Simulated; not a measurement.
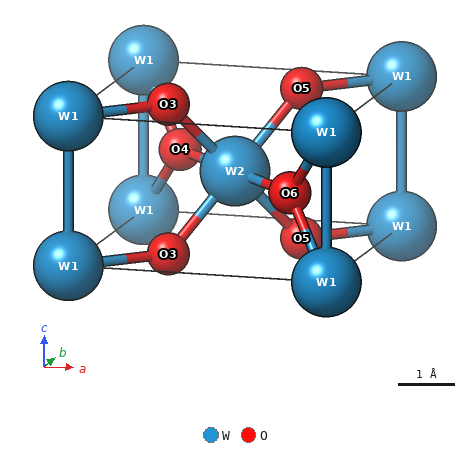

*The structure as given in the input (ball-and-stick view of the cell of the calculation, seen slightly off an axis; atoms are numbered from 1 in the order of the input).*

Near neighbours in the crystal (not all of them lie inside the picture): W has 6 O at 1.95 to 2.06 Å and 2 W at 2.77 Å; O has 3 W at 1.95 to 2.06 Å.

**Run report: WO₂, single-point calculation (part 1 of 2)**

System: WO₂ (P4₂/mnm, 6 atoms in the cell).
Method: DFT PBE, non-collinear, scalar-relativistic, plane waves, PAW.

The structure derives from an entry of the Crystallography Open Database. It belongs to a series of runs on one base structure; here: canted directions held. Figures and captions count atoms from 1; the log counts them from 0 in places.

## Input
```yaml
crystal:
  lattice:
    - [4.8600002, 0.0, 0.0]
    - [0.0, 4.8600002, 0.0]
    - [0.0, 0.0, 2.77000011]
  atoms:
    - { symbol: W, position: [0.0, 0.0, 0.0], spin: 2.0, spin_axis: [0.0, 0.0, 1.0] }
    - { symbol: W, position: [0.5, 0.5, 0.5], spin: 2.0, spin_axis: [1.0, 0.0, 0.0] }
    - { symbol: O, position: [0.3, 0.3, 0.0] }
    - { symbol: O, position: [0.2, 0.8, 0.5] }
    - { symbol: O, position: [0.7, 0.7, 0.0] }
    - { symbol: O, position: [0.8, 0.2, 0.5] }
basis:
  ecutwfc: 420
  ecutrho_ratio: 4
kpoints:
  mp_grid: { grid: [4, 4, 7] }
hamiltonian:
  xc: pbe
scf:
  occupations: { method: gaussian, width: 0.05 }
  lower_state_search: "off"
  max_iter: 150
output:
  forces: true
  stress: true
  eigenvalues: true
  populations: true
  hubbard: { sites: [{ site: 0, l: d }, { site: 1, l: d }] }
  write_density: true
  write_potential: true
  elf: true
  volumetric_format: npy
magnetization:
  noncollinear: true
  spin_orbit: false
  spin_locking: { lock_directions: true }
```

Machine: 4 threads of Arm Neoverse V2, 24 GiB of memory available, shared host.

Run as:
```bash
dft run input.yaml --threads 4 --pin off --max-ram 6144MiB --backend cpu --events-out ev --progress --plain --runs-dir out
```

## Output
```
Warning: output.stress: scf.convergence.dr2_threshold = 1e-7 eV (the SCF's general default) is looser than the 6e-10 eV advised for a printed stress (1e-10 eV for each atom of the cell: 6). What an SCF threshold leaves in a stress goes as its square root, and in the free energy as the threshold itself, and one threshold admits the most on a small cell: of the crystals measured, under no hybrid functional and no lock of the moments, on runs that ended without the residual-converged pass, on stresses that held no estimate of that error, the worst erred by over 100 MPa in a component at 1e-7 eV an atom and by under 5 at 1e-10. Set scf.convergence.dr2_threshold to 6e-10 eV or tighter. The threshold is an SCF's pass mark: one that does not reach it within its budget of iterations ends unconverged, or closes short of it on a stop that the run arms, and scf.convergence.dr2_threshold's page says what that costs each kind of run
Warning: output.stress: the lock of the moments that magnetization.spin_locking holds to the close lets an SCF meet its threshold on dr2 anywhere within the lock's freeze window, and the stress can move with the moments there: no threshold on dr2 bounds that. The window is the square root of the freeze energy over magnetization.spin_locking.lambda. Set magnetization.spin_locking.freeze_energy_tol to 1e-7 of magnetization.spin_locking.lambda or tighter (1e-7 eV at magnetization.spin_locking.lambda's default), and hold the SCF's own gates tight with it: the threshold on dr2 and, on a non-collinear run, whose gate on the magnetisation can be let go, scf.convergence.magnetization_residual_energy_tol, under 2e-7 eV over the cell's volume in cubic angstroms (a run under these bars is not thereby shown to hold its stress)
Engine: dft, aarch64-unknown-linux-gnu
Pseudopotentials: kind: paw
Pseudopotential: W, paw, valence charge 14, recommended cutoff 420 eV (normal), W.paw
Pseudopotential: O, paw, valence charge 6, recommended cutoff 420 eV (normal), O.paw
Functional definition: PBE
  parameter kappa = 0.804
  parameter beta = 0.06672455060314922
  exchange = pbe_x(kappa = kappa, mu = beta*pi^2/3)
  correlation = pbe_c(beta = beta)
Crystal: 6 atoms, lattice volume = 65.426 Å³
Basis set: ecut = 420 eV, 1293 PW (Γ), exchange–correlation on 72×72×40 points (8 copies of the dense FFT grid, shifted against one another)
Bands: 64, of which v1, the nominal top of the filled ones, is band 52 counted from 1 (51 counted from 0)
Symmetry: 16 space group operations + 16 with time reversal
Moments: of one size on atoms that these operations exchange, one fixing the others by the rotation that the starting moments gave each, and all in one plane where the starting moments lie in one or along one axis (crystal.symmetry.detect: false holds none)
k-points: 24 of 112
Non-local potential: W, projectors of the file, l = 0: 3, l = 1: 2, l = 2: 2, l = 3: 1
Non-local potential: O, projectors of the file, l = 0: 2, l = 1: 2, l = 2: 1
PAW form: soft (Blöchl's): semilocal exchange-correlation on the pseudo side does not see the compensation charge
PAW one-centre angular grid: W, 590 points (default); XC on 64 Gauss nodes
PAW one-centre angular grid: O, 110 points (default); XC on 64 Gauss nodes
Initial density: superposition of atomic densities (chi_scale 0.1, normalization cell, long waves kept (reshape's long-wave potential 0.00 eV rms))
Starting moments: Σ|m| = 4 μB on 2 of 6 sites
Initial wavefunctions: pseudopotential atomic-orbital guess
Functional: x = pbe(κ = 0.804, μ = 0.2195149727645171), c = pbe(β = 0.06672455060314922)
SCF iter   1: F=-23033.525690 eV  HF=-23041.213227 eV  |F-HF|=7.69e0  |Δ(HF+E_count)|=         —  Δρ=1.24e-1  dr2=9.92e0  dr2_m=1.98e0  ethr=3.10e-3  |M|=8.36e-1 ∫|m|=1.34e0 μB  |m|>n=0.0e0 m-floor=0.0e0 τ_xc=7.5e-3 mc-row=0.0e0  β_m=0.30  ⟨swp⟩=6.0  Hψ=5926  notcnv=0  defer=2
preconditioner: auto → Kerker (q_TF=auto, 2.626 Å⁻¹)  [metal: Δε(μ)=0.018 eV  Ē_g=12.723 eV  σ=0.050 eV  W_gap=0.19  n_scr=22 (ndim 8)  ℏωp=27.5 eV  f_vac=0.000  D(μ)=2.06/eV (n_scr^D=10)]
spin=Noncollinear: Kerker preconditioning applied to the charge; magnetization (m_x, m_y, m_z) channels mix plain (no charge-response kernel on spin).
SCF iter   2: F=-23038.334679 eV  HF=-23039.563123 eV  |F-HF|=1.23e0  |Δ(HF+E_count)|=    1.65e0  Δρ=6.02e-2  dr2=2.30e0  dr2_m=1.07e0  ethr=3.10e-3  |M|=6.73e-1 ∫|m|=1.14e0 μB  |m|>n=0.0e0 m-floor=0.0e0 τ_xc=5.8e-3 mc-row=0.0e0  β_m=0.47  ⟨swp⟩=2.4  Hψ=2773  notcnv=0  defer=105
SCF iter   3: F=-23039.479476 eV  HF=-23039.431448 eV  |F-HF|=4.80e-2  |Δ(HF+E_count)|=   1.32e-1  Δρ=2.27e-2  dr2=1.80e-1  dr2_m=1.53e-1  ethr=3.10e-3  |M|=5.02e-1 ∫|m|=8.28e-1 μB  |m|>n=0.0e0 m-floor=0.0e0 τ_xc=3.5e-3 mc-row=0.0e0  β_m=0.69  ⟨swp⟩=2.1  Hψ=2566  notcnv=0  defer=107
SCF iter   4: F=-23039.510075 eV  HF=-23039.504919 eV  |F-HF|=5.16e-3  |Δ(HF+E_count)|=   7.35e-2  Δρ=4.46e-3  dr2=2.04e-2  dr2_m=2.29e-3  ethr=3.46e-4  |M|=4.05e-1 ∫|m|=5.92e-1 μB  |m|>n=0.0e0 m-floor=0.0e0 τ_xc=2.1e-3 mc-row=0.0e0  β_m=0.85  ⟨swp⟩=3.0  Hψ=2761  notcnv=0  defer=105
SCF iter   5: F=-23039.514899 eV  HF=-23039.514334 eV  |F-HF|=5.66e-4  |Δ(HF+E_count)|=   9.41e-3  Δρ=1.92e-3  dr2=4.58e-3  dr2_m=5.15e-4  ethr=3.92e-5  |M|=3.65e-1 ∫|m|=5.00e-1 μB  |m|>n=0.0e0 m-floor=0.0e0 τ_xc=1.4e-3 mc-row=0.0e0  β_m=0.92  ⟨swp⟩=2.0  Hψ=2427  notcnv=0  defer=105
SCF iter   6: F=-23039.517187 eV  HF=-23039.517037 eV  |F-HF|=1.50e-4  |Δ(HF+E_count)|=   2.70e-3  Δρ=6.93e-4  dr2=3.73e-4  dr2_m=8.02e-5  ethr=8.81e-6  |M|=3.34e-1 ∫|m|=4.40e-1 μB  |m|>n=0.0e0 m-floor=0.0e0 τ_xc=1.0e-3 mc-row=0.0e0  β_m=0.96  ⟨swp⟩=2.0  Hψ=2454  notcnv=0  defer=105
SCF iter   7: F=-23039.517392 eV  HF=-23039.517377 eV  |F-HF|=1.58e-5  |Δ(HF+E_count)|=   3.39e-4  Δρ=1.74e-4  dr2=1.00e-5  dr2_m=9.08e-6  ethr=7.18e-7  |M|=3.24e-1 ∫|m|=4.20e-1 μB  |m|>n=0.0e0 m-floor=0.0e0 τ_xc=9.6e-4 mc-row=0.0e0  β_m=0.98  ⟨swp⟩=2.0  Hψ=2564  notcnv=0  defer=105
SCF iter   8: F=-23039.517434 eV  HF=-23039.517432 eV  |F-HF|=1.93e-6  |Δ(HF+E_count)|=   5.53e-5  Δρ=6.12e-5  dr2=1.41e-6  dr2_m=1.12e-6  ethr=1.93e-8  |M|=3.22e-1 ∫|m|=4.16e-1 μB  |m|>n=0.0e0 m-floor=0.0e0 τ_xc=9.6e-4 mc-row=0.0e0  β_m=0.99  ⟨swp⟩=2.1  Hψ=2718  notcnv=0  defer=105
SCF iter   9: F=-23039.517434 eV  HF=-23039.517434 eV  |F-HF|=3.68e-7  |Δ(HF+E_count)|=   1.77e-6  Δρ=3.49e-5  dr2=6.26e-8  dr2_m=3.66e-7  ethr=1.92e-10  |M|=3.22e-1 ∫|m|=4.14e-1 μB  |m|>n=0.0e0 m-floor=0.0e0 τ_xc=9.6e-4 mc-row=0.0e0  β_m=1.00  ⟨swp⟩=16.1  Hψ=12989  notcnv=0
iter 10 did not close the SCF: its close was put off for a magnetic moment that had not settled (scf_convergence_deferred on its scf_iter line)
SCF iter  10: F=-23039.517442 eV  HF=-23039.517442 eV  |F-HF|=6.34e-8  |Δ(HF+E_count)|=   8.70e-6  Δρ=1.24e-5  dr2=2.61e-8  dr2_m=4.60e-8  ethr=1.20e-10  |M|=3.22e-1 ∫|m|=4.14e-1 μB  |m|>n=0.0e0 m-floor=0.0e0 τ_xc=9.6e-4 mc-row=0.0e0  β_m=1.00  ⟨swp⟩=10.7  Hψ=11253  notcnv=0
iter 11 did not close the SCF: its close was put off for a magnetic moment that had not settled (scf_convergence_deferred on its scf_iter line)
SCF iter  11: F=-23039.517446 eV  HF=-23039.517446 eV  |F-HF|=8.34e-9  |Δ(HF+E_count)|=   3.47e-6  Δρ=4.86e-6  dr2=2.12e-9  dr2_m=7.09e-9  ethr=5.01e-11  |M|=3.22e-1 ∫|m|=4.14e-1 μB  |m|>n=0.0e0 m-floor=0.0e0 τ_xc=9.6e-4 mc-row=0.0e0  β_m=1.00  ⟨swp⟩=6.9  Hψ=10022  notcnv=0
iter 12 did not close the SCF: its close was put off for a magnetic moment that had not settled (scf_convergence_deferred on its scf_iter line)
SCF iter  12: F=-23039.517448 eV  HF=-23039.517448 eV  |F-HF|=2.84e-10  |Δ(HF+E_count)|=   1.93e-6  Δρ=6.01e-7  dr2=1.42e-10  dr2_m=7.49e-11  ethr=4.07e-12  |M|=3.22e-1 ∫|m|=4.13e-1 μB  |m|>n=0.0e0 m-floor=0.0e0 τ_xc=9.6e-4 mc-row=0.0e0  β_m=1.00  ⟨swp⟩=5.8  Hψ=9535  notcnv=0
SCF iter  13: F=-23039.517448 eV  HF=-23039.517448 eV  |F-HF|=1.09e-11  |Δ(HF+E_count)|=   1.47e-7  Δρ=1.48e-7  dr2=3.56e-12  dr2_m=6.58e-12  ethr=1.00e-12  |M|=3.22e-1 ∫|m|=4.13e-1 μB  |m|>n=0.0e0 m-floor=0.0e0 τ_xc=9.6e-4 mc-row=0.0e0  ⟨swp⟩=5.0  Hψ=8119  notcnv=0
SCF 1 converged in 13 iterations: F = -23039.517448 eV  dr2 = 3.56e-12
  greatest PAW one-centre occupation: 1.000 electrons in one spin orbital (limit 2), on the W atom at site 1 (counted from 0), in its partial waves of l = 0
```

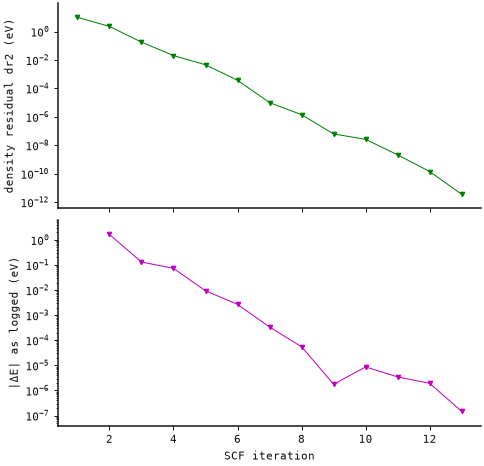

*Convergence of the self-consistent field: density residual dr2 and size of the energy change against the SCF iteration.*

The residual falls at every step.

```
SCF converged after 13 iterations
Stability not checked: this state was not tested for a lower state beside it, because a magnetisation constraint still acts at the end of the SCF (magnetization_constraint; see scf.lower_state_search)
Magnetization: |M| = 0.3222 μB,  M = (+0.2279, +0.0000, +0.2279) μB
Absolute magnetization: 0.4147 μB (∫|m|, with the PAW one-centre terms)
  site 0: m = (+0.0074, +0.0000, +0.0789) μB, |m| = 0.0793 μB  (R = 0.80 Å)
  site 1: m = (+0.0789, +0.0000, +0.0074) μB, |m| = 0.0793 μB  (R = 0.80 Å)
  site 2: m = (+0.0150, +0.0000, +0.0038) μB, |m| = 0.0155 μB  (R = 0.80 Å)
  site 3: m = (+0.0038, +0.0000, +0.0150) μB, |m| = 0.0155 μB  (R = 0.80 Å)
  site 4: m = (+0.0150, -0.0000, +0.0038) μB, |m| = 0.0155 μB  (R = 0.80 Å)
  site 5: m = (+0.0038, -0.0000, +0.0150) μB, |m| = 0.0155 μB  (R = 0.80 Å)
--- Magnetisation constraints (ε_frz = 1.0e-4 eV) ---
  site  kind           target                            achieved (μB)             |Δ|max (μB)  g (eV/μB)                    λ_eff  esc  ok   flags
  0     per_site_axis  ê (+0.000, +0.000, +1.000) ≥0.00  (+0.007, -0.000, +0.079)  7.41e-3      (+1.5e-2, -5.5e-48, +0.0e0)  1.000  0    yes
  1     per_site_axis  ê (+1.000, +0.000, +0.000) ≥0.00  (+0.079, +0.000, +0.007)  7.41e-3      (+0.0e0, +5.5e-48, +1.5e-2)  1.000  0    yes
Free energy (F): -23039.517448 eV
Harris-Foulkes:  -23039.517448 eV  (|F-HF|=1.09e-11)
Internal energy: -23039.514414 eV  (E = F + TS)
E sigma→0 (E₀):  -23039.515931 eV
Entropy (-TS):   -0.003033 eV (-0.506 meV/atom)
Fermi energy:    15.333896 eV
--- Per-component energies (eV) ---
  E_band       = -324.360183
  E_kinetic    = 1613.131224
  E_local      = -3149.166318  (includes V_loc(G=0)·N_el)
  E_nonlocal   = 193.802115
  E_hartree    = 1133.408805
  E_xc         = -828.805571
  E_vxc        = -853.973314  (∫ρ·V_xc dr)
  E_paw        = -17759.272568  (= ΣΔE_a)
  E_vpaw       = -394.981354  (= ΣTr[D̂ρ^β])
  E_aug_tail   = 0.009660  (compensation charges beyond the density's cutoff)
  E_constr_dc  = 0.000220  (∫m·b dr)
  E_ewald      = -4242.621760
  E_smearing   = -0.003033  (= −TS)
  E_closure    = 0.000000  (closes the sum)
  E_penalty    = 0.000110  (constraint; not in F)
  Σ components = -23039.517448   (vs F -23039.517448, Δ=0.00e0)
--- Forces (eV/Å), atoms counted from 1 ---
  atom   1  W      0.00000000     0.00000000     0.00000000
  atom   2  W      0.00000000    -0.00000000     0.00000000
  atom   3  O     -2.54298364    -2.54298364     0.00000000
  atom   4  O      2.54298364    -2.54298364     0.00000000
  atom   5  O      2.54298364     2.54298364     0.00000000
  atom   6  O     -2.54298364     2.54298364     0.00000000
  max |Σ_I F_I| component: 8.88e-16 eV/Å
```

Time and hardware: the run behind this (6 atoms in its input) took 17 s of wall time on 4 threads of Arm Neoverse V2. The machine was shared, and the program was a development build.
